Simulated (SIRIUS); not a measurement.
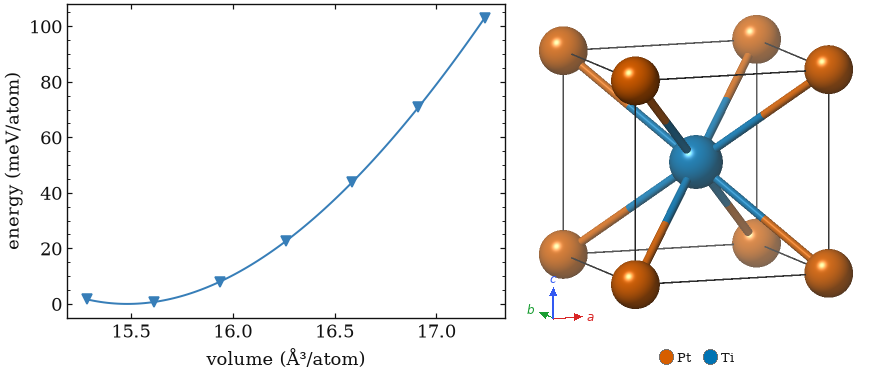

Plotted: energy against volume for TiPt, space group Pm-3m (No. 221). The conventional cell is drawn beside the plot.

Structure:
```yaml
crystal:
  lattice:
    - [3.19200, 0.00000, 0.00000]
    - [0.00000, 3.19200, 0.00000]
    - [0.00000, 0.00000, 3.19200]
  atoms:
    - { symbol: Pt, position: [0.00000, 0.00000, 0.00000] }
    - { symbol: Ti, position: [0.50000, 0.50000, 0.50000] }
```

Computed with SIRIUS 7.12.0: plane-wave DFT, no spin polarisation; energies at scaled volumes of the given cell, shape and fractions fixed, counted from the fit's minimum, third-order Birch-Murnaghan fit. Level: PBEsol.

```
       setting                          value
        k mesh                          8×8×8
   occupations                    Fermi–Dirac
smearing width                        0.05 eV
    potentials  dojo sr pbesol 0.4.1 standard
   wave cutoff                        1152 eV
density cutoff                        4606 eV
```

This calculation gives: equilibrium volume 15.48 Å³/atom and bulk modulus 203 GPa.

Now Pt is replaced by Ru on all its sites, which gives TiRu in the same structure. The second calculation uses k mesh 9×9×9. Predict the effect.

The equilibrium volume falls from 15.48 to 14.15 Å³/atom (−8.6 %) and the bulk modulus rises from 203 to 236 GPa (+16 %).

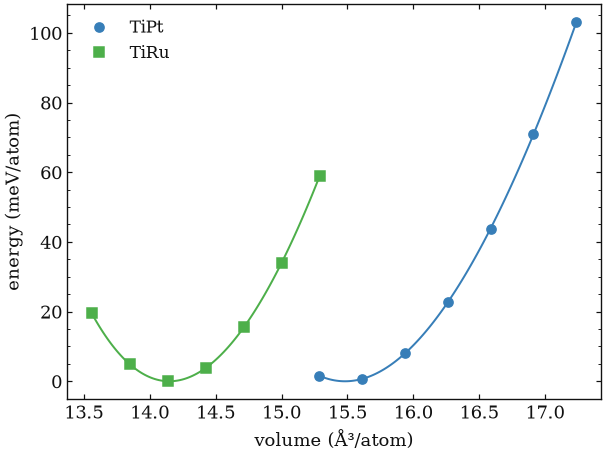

The two results together.

For TiPt, limits of the calculation: spin-orbit coupling left out, heavy elements.

V0 and the bulk modulus come from third-order Birch–Murnaghan fits.

Timing: of two timed runs behind this (PBEsol equation of state; inputs of 2 atoms), the shorter took 3.6 min of wall time and the longer 4.8 min, on one thread of Arm Neoverse V2 or Intel Xeon 6975P-C (Granite Rapids). The hosts were shared with other jobs, which can slow a run.
